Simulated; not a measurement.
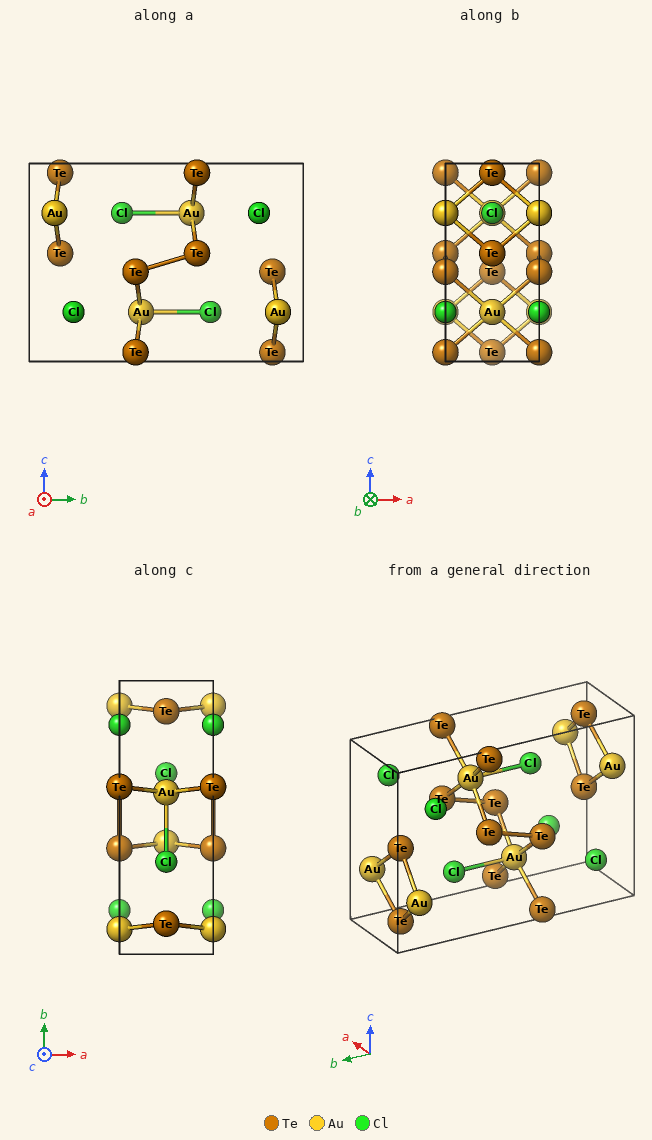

Crystal structure, ball-and-stick style, seen along the a axis, along the b axis, along the c axis and from a general direction. The conventional unit cell is outlined; an atom on or near a face, edge or corner is repeated at each equivalent position.

The box has a = 4.08 Å, b = 11.93 Å, c = 8.63 Å, α = 90.00°, β = 90.00°, γ = 90.00°.

**Formula?**

Te₂AuCl. The cell holds 8 Te, 4 Au, 4 Cl, counting shared atoms by their share.

**How is Cl coordinated?**

Each Cl has one Au at about 3.0 Å.

**Give the coordination environment of Au.**

Four Te and one Cl in a distorted square pyramidal arrangement (about 2.7 Å to Te, 3.0 Å to Cl).

**Describe the bonded network.**

The contacts within bonding distance build Te2AuCl layers parallel to (010).

The structure comes from a structure based on an entry of the Crystallography Open Database. The structure drawn was relaxed with DFT PBE+D3(BJ), scalar-relativistic, plane waves, PAW.

Cost: the PBE+D3(BJ) cell relaxation behind this (8 atoms in its input) needed 4.2 min of wall time on 2 threads of Arm Neoverse V1, with a peak memory of 0.99 GiB. The host was shared, and the program was a development build.
